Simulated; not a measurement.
CaSi

Input

```
crystal:
  lattice:
    - [2.295, -5.3975, 0.0]
    - [2.295, 5.3975, 0.0]
    - [0.0, 0.0, 3.91]
  atoms:
    - { symbol: Ca, position: [0.64, 0.36, 0.25] }
    - { symbol: Ca, position: [0.36, 0.64, 0.75] }
    - { symbol: Si, position: [0.93, 0.07, 0.25] }
    - { symbol: Si, position: [0.07, 0.93, 0.75] }
basis:
  ecutwfc: 500
kpoints:
  mp_grid: { grid: [10, 10, 12] }
hamiltonian:
  xc: r2scan
scf:
  occupations: { method: gaussian, width: 0.1 }
output:
  forces: true
  stress: true
  eigenvalues: true
  write_density: true
  write_potential: true
  elf: true
  volumetric_format: npy
relax:
  adjacent_minimum: "off"
  f_tol: 0.005
  max_steps: 80
  cell: { stress_tol: 0.05 }
```

Launched as:

```sh
dft run input.yaml --threads 1 --pin off --max-ram 2560MiB --backend cpu --events-out ev --progress --plain --runs-dir out
```

Below, planes, directions and counts refer to the conventional cell (a = 4.55 Å, b = 10.69 Å, c = 3.90 Å, α = 90.00°, β = 90.00°, γ = 90.00°).

The fields are those of the run's last geometry, not of the input's.

Space group Cmcm.

Level of theory: DFT r2SCAN, scalar-relativistic, plane waves, PAW.

Core electrons are frozen (PAW), and the valence fields are smoothed inside the atomic spheres.

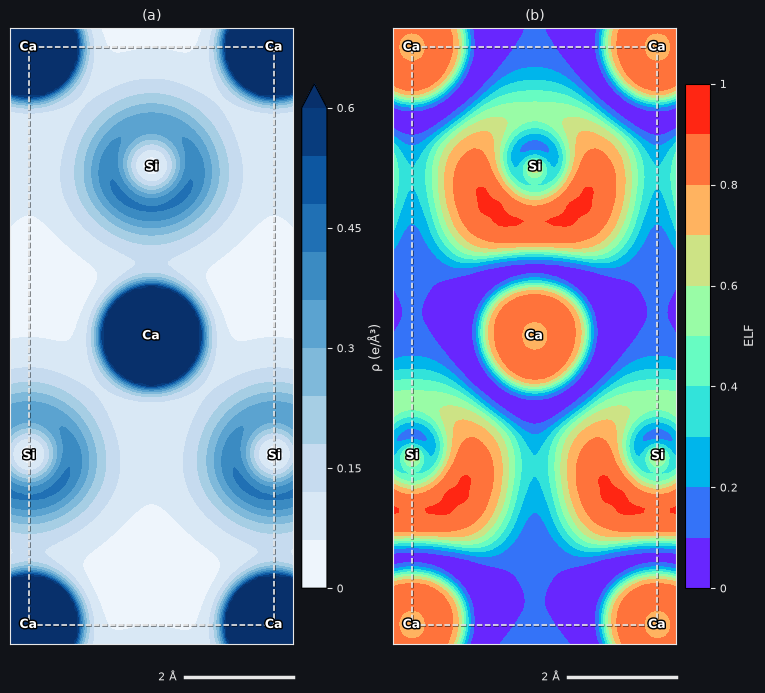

Figure 1. (a) valence electron density; (b) ELF on the (001) plane of the conventional cell.

Question: What does the map show?

Answer: The plane passes through Ca and Si nuclei.
Ca–Si (3.13 Å): ρ is about 0.15 e/Å³ halfway, with its minimum of 0.13 e/Å³ about 1.4 Å from Ca; the ELF peaks at about 0.90 in the valence shell of Si, 1.1 Å from its nucleus, and is about 0.50 at the midpoint.
Between the atoms the lowest density in this plane is 0.03 e/Å³.
The features right at Ca lie inside the PAW spheres, where the map follows smoothed inner orbitals and isn't to be read closely.

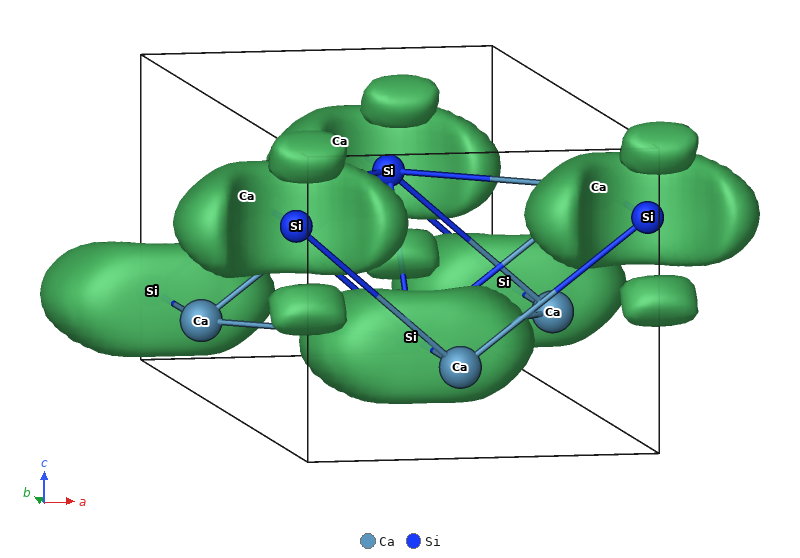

Figure 2. Isosurface of the electron localisation function at 0.8 (green), seen slightly off an axis. Only the valence region is drawn (cores and ρ < 0.01 e/Å³ removed). Sticks mark near contacts.

Question: Where are the electrons localised?

Answer: The ELF exceeds this value in four regions between bonded Si–Si atoms and four lobes of the valence shell of Si pointing towards Ca (polar bonds), counted in one cell of 8 atoms. Regions shared between cells count once.


Si–Si (2.44 Å): the ELF peaks at about 0.85 between the atoms. Ca–Si (3.09 Å): the ELF peaks at about 0.80 in the valence shell of Si, 1.0 Å from its nucleus, and is about 0.35 at the midpoint.

Question: Does the calculation give a band gap?

Answer: It has no gap at the Fermi level in this calculation.

The r2SCAN cell relaxation behind this (4 atoms in its input) needed 4.5 min of wall time on one thread of Arm Neoverse V2, with a peak memory of 0.94 GiB. The host was shared, so the time is rough. The program was a development build.
